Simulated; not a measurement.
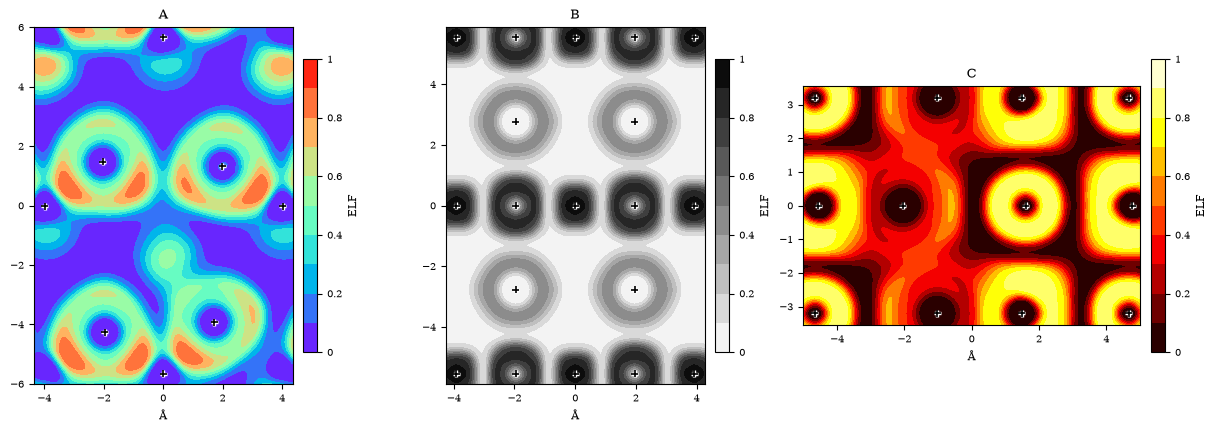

The ELF of 3 systems, each on a plane through atoms (crosses mark nuclei in the plane).

All numbers below come from DFT PBE, scalar-relativistic, plane waves, PAW.

System 1: SrSnP, the (11̄0) plane of the conventional cell. Space group P4/nmm; a structure from a database of computed crystals, not necessarily the ambient phase; changed on purpose from its base cell (volume × 1.10, shape and atoms relaxed); computed pressure about −3 GPa in this cell.

System 2: Be₈Te₈O (cell with a defect), the (101̄) plane of the calculation cell. 

```xyz
17
Lattice="-5.6629 -5.6629 0.0000 -5.6629 0.0000 -5.6629 0.0000 -5.6629 -5.6629" Properties=species:S:1:pos:R:3 pbc="T T T"
Be   -6.0098   -5.6862   -5.8273
Be   -2.8328   -2.8686   -5.6615
Be   -2.8880   -5.4679   -2.9076
Be   -5.5730   -8.5625   -3.0937
Be   -5.6724   -2.8538   -2.8450
Be   -2.6055   -0.2724   -2.8185
Be   -9.0900   -8.9466  -10.5377
Be  -11.2946   -5.7705   -5.7807
Te   -1.1513   -1.6554   -1.5137
Te   -4.2762   -4.1988   -1.3637
Te   -4.2225   -1.4701   -4.2515
Te   -7.0652   -4.3376   -4.2085
Te   -1.3673   -4.2761   -4.3474
Te   -4.0334   -6.5282   -4.8146
Te   -4.0191   -4.6088   -6.8968
Te   -7.2812   -7.1224   -7.2663
O    -9.8693   -8.7387   -9.2736
```

System 3: CrPbO₃, the (101̄) plane of the conventional cell. Space group Pm-3m; a cell that goes back to a database of computed crystals (as listed there, or changed since), not necessarily the ambient phase; computed pressure about −5 GPa in this cell; spin-polarised.

```xyz
5
Lattice="3.9171 0.0000 0.0000 0.0000 3.9171 0.0000 0.0000 0.0000 3.9171" Properties=species:S:1:pos:R:3 pbc="T T T"
Cr    0.0000    0.0000    0.0000
Pb    1.9585    1.9585    1.9585
O     0.0000    0.0000    1.9585
O     0.0000    1.9585    0.0000
O     1.9585    0.0000    0.0000
```

Which map belongs to which system?

Panel A is system 2, Be₈Te₈O: the plane holds Be and Te. Panel B is system 3, CrPbO₃: the plane holds Cr, Pb and O. Cr–O (1.96 Å): the ELF peaks at about 0.80 in the valence shell of O, 0.6 Å from its nucleus, and is about 0.20 at the midpoint (no localised pair shows between them). Panel C is system 1, SrSnP: the plane holds Sr, Sn and P. Sn–P (2.52 Å): the ELF peaks at about 0.75 in the valence shell of P, 0.8 Å from its nucleus, and is about 0.55 at the midpoint.

Wall time of the runs: PBE single point (5 atoms), 18 s on one thread; PBE fixed-volume relaxation (6 atoms), 36 s on 2 threads; PBE relaxation (17 atoms), 1.8 min on 4 threads. They ran on Arm Neoverse V2. Launch command of the longest: `dft run input.yaml --threads 4 --pin off --max-ram 8192MiB --backend cpu --events-out ev --progress --plain --runs-dir out`. The times give a sense of scale, and aren't a controlled comparison. The hosts were shared with other jobs. The program was a development build.
